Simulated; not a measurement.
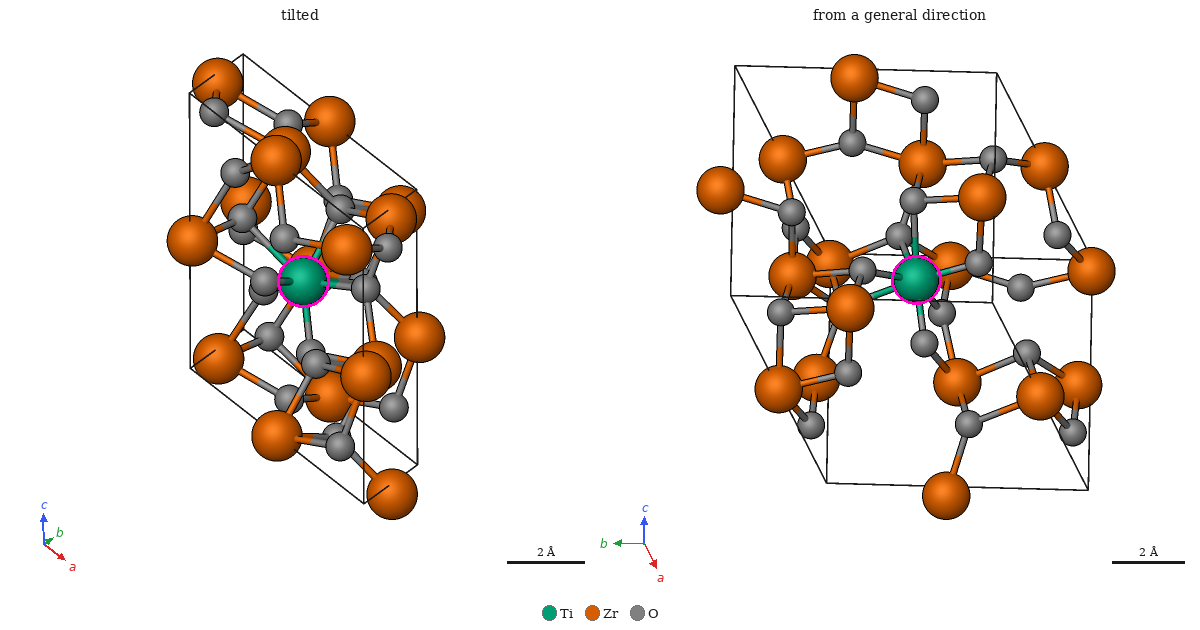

An orthographic ball-and-stick view of the structure, slightly off an axis and from a general direction. One supercell is framed, with atoms on its boundary repeated. The host is ZrO$_{2}$, in a cell of 24 sites, and the cell is neutral. A ring marks the defect's site.

Question: Describe the defect.

Answer: Titanium on a zirconium site (a substitutional impurity). It is bonded to seven O at about 1.8 to 2.4 Å. Some metal-metal contacts may not be counted.

The atoms were relaxed in the host's cell with the program, DFT PBEsol, scalar-relativistic, plane waves, PAW.

Cost: the PBEsol relaxation behind this (24 atoms in its input) took 30 s on 8 threads of Arm Neoverse V1, with a peak memory of 0.96 GiB. The machine was shared, and the program was a development build.
